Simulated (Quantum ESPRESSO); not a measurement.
# Nb: 7 runs along one coordinate

System: Nb (Fm-3m, 1 atom in the cell).
Method: Kohn-Sham DFT of a periodic cell, PBEsol, GBRV 1.5 PBEsol, no spin polarisation (Quantum ESPRESSO 7.5).

The 7 runs differ only in the geometry, by an even scaling of the cell at fixed fractional positions. The structure derives from an entry of the Crystallography Open Database.

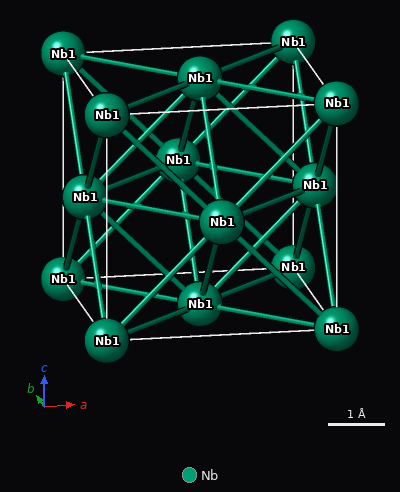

Figure 1. The structure of run 4 (ball-and-stick view of the cell 4 times as large as that of the calculation, set on its symmetry axes, seen slightly off an axis; atoms are numbered from 1 in the order of the input). An atom can appear more than once, as a periodic image.

### Input of run 4
```
&CONTROL
  calculation = 'scf'
  prefix = 'pwscf'
  outdir = './tmp'
  pseudo_dir = './pseudo'
  tprnfor = .true.
  tstress = .true.
  disk_io = 'low'
/
&SYSTEM
  ibrav = 0
  nat = 1
  ntyp = 1
  ecutwfc = 45
  ecutrho = 360
  nbnd = 12
  occupations = 'smearing'
  smearing = 'fd'
  degauss = 0.00367493
/
&ELECTRONS
  conv_thr = 2d-10
  electron_maxstep = 120
  mixing_beta = 0.5
/
ATOMIC_SPECIES
Nb    92.9064 nb_pbesol_v1.uspp.F.UPF
CELL_PARAMETERS angstrom
   0.0000000000    2.1150000000    2.1150000000
   2.1150000000    0.0000000000    2.1150000000
   2.1150000000    2.1150000000    0.0000000000
ATOMIC_POSITIONS crystal
Nb     0.0000000000    0.0000000000    0.0000000000
K_POINTS automatic
11 11 11 0 0 0
```

### File pp_density.in of run 4
```
&INPUTPP
  prefix = 'pwscf'
  outdir = './tmp'
  filplot = 'density.dat'
  plot_num = 0
/
&PLOT
  nfile = 1
  filepp(1) = 'density.dat'
  iflag = 3
  output_format = 6
  fileout = 'density.cube'
/
```

### File pp_potential.in of run 4
```
&INPUTPP
  prefix = 'pwscf'
  outdir = './tmp'
  filplot = 'potential.dat'
  plot_num = 11
/
&PLOT
  nfile = 1
  filepp(1) = 'potential.dat'
  iflag = 3
  output_format = 6
  fileout = 'potential.cube'
/
```

Command:
```bash
OMP_NUM_THREADS=1 mpirun -n 2 pw.x -nk 2 -in pw.in > pw.out
OMP_NUM_THREADS=1 mpirun -n 1 pp.x -in pp_density.in > pp_density.out
OMP_NUM_THREADS=1 mpirun -n 1 pp.x -in pp_potential.in > pp_potential.out
```

Run 5 has the same physical settings and fractional positions; its lattice vectors (Å) are:
```
   0.000000    2.129007    2.129007
   2.129007    0.000000    2.129007
   2.129007    2.129007    0.000000
```

### Results, with one run withheld

```csv
run,volume per atom (Å³),"free energy per atom, from the lowest run given (meV)",pressure (GPa)
1,17.786,1.95,2.44
2,18.165,0.00,−1.35
3,18.543,6.61,−4.78
4,18.922,20.89,−7.87
5,19.300,?,?
6,19.679,69.57,−13.15
7,20.057,102.66,−15.39
```

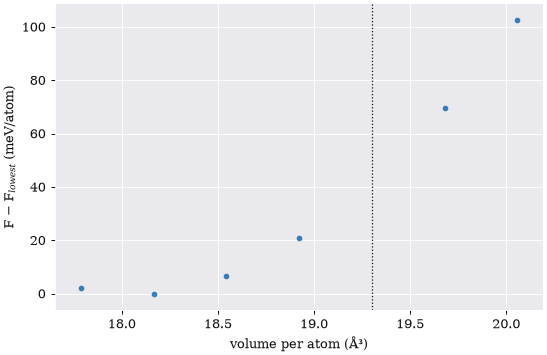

Figure 2. Free energy per atom of the runs given; the dotted line marks run 5.

Estimate the energy of run 5 from the others.

A cubic polynomial in V^(−2/3) (the Birch–Murnaghan form), fitted to the 6 runs given, misses them by at most 0.01 meV per atom. With x = V^(−2/3) − 0.14128 Å⁻², it reads F = 16.806 − 8548 x + 1.0663e+06 x² − 2.919e+05 x³ (meV per atom). At run 5 it gives 42.07 meV per atom, and the run itself gives 42.14. The slope of the fit gives a pressure −dF/dV of −10.35 GPa there, and the run prints −10.65 GPa. The two needn't agree exactly: the fit is approximate, and the printed stress is taken on a finite basis. The fit has its minimum at 18.056 Å³ per atom, where V d²F/dV² gives 177 GPa: the bulk modulus at this level, since symmetry fixes the shape and the positions.

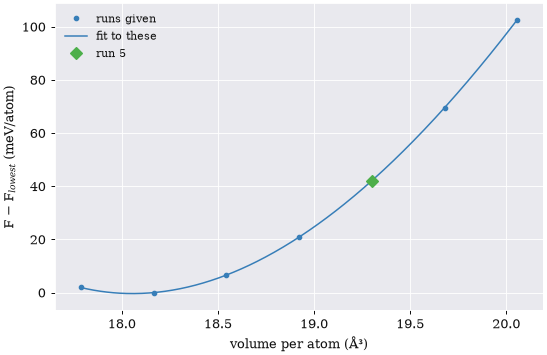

Figure 3. The fit and the withheld run.

### Some lines of the output (run 5)
```
[...]
     unit-cell volume          =     130.2440 (a.u.)^3
     number of k points=    56  Fermi-Dirac smearing, width (Ry)=  0.0037
     total energy              =    -117.88358682 Ry
     total energy              =    -117.89865988 Ry
     total energy              =    -117.89898075 Ry
     total energy              =    -117.89900141 Ry
     total energy              =    -117.89900520 Ry
     total energy              =    -117.89900534 Ry
     the Fermi energy is    16.8069 ev
!    total energy              =    -117.89900534 Ry
     The total energy is F=E-TS. E is the sum of the following terms:
     Computing stress (Cartesian axis) and pressure
          total   stress  (Ry/bohr**3)                   (kbar)     P=     -106.48
```

Run times: 7 timed runs behind this (PBEsol single point) needed 3.5 to 5.2 s of wall time each (median 3.5 s), on 2 MPI ranks of Arm Neoverse V2. The hosts were shared with other jobs.
